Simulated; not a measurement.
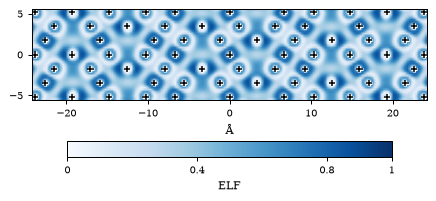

The electron localisation function on a plane through atoms (crosses mark nuclei in the plane).

Method: DFT LDA, scalar-relativistic, plane waves, PAW.

Candidates:
A. InGaAs$_{2}$, a = 4.11 Å, b = 4.11 Å, c = 20.22 Å, α = 90.00°, β = 90.00°, γ = 120.00°. Space group R3m; a structure from a database of computed crystals, not necessarily the ambient phase.
B. Ti$_{5}$Al$_{2}$C$_{3}$, a = 3.02 Å, b = 3.02 Å, c = 47.78 Å, α = 90.00°, β = 90.00°, γ = 120.00°. Space group R-3m; a structure from a database of computed crystals, not necessarily the ambient phase; computed without spin polarisation.

Which system is this?

Candidate B: Ti$_{5}$Al$_{2}$C$_{3}$ on the (110) plane of the conventional cell, which holds Ti, Al and C. Ti–C (2.04 Å): the ELF peaks at about 0.75 in the valence shell of C, 0.7 Å from its nucleus, and is about 0.30 at the midpoint. Ti–Al (2.84 Å): the ELF is about 0.45 at the midpoint.

Of two timed runs behind this (LDA cell relaxation; inputs of 4 to 10 atoms), the shorter took 92 s of wall time and the longer 4.6 min, on 2 to 4 threads of Arm Neoverse V1 or Intel Xeon Platinum 8375C (Ice Lake). The hosts were shared, and the program was a development build.
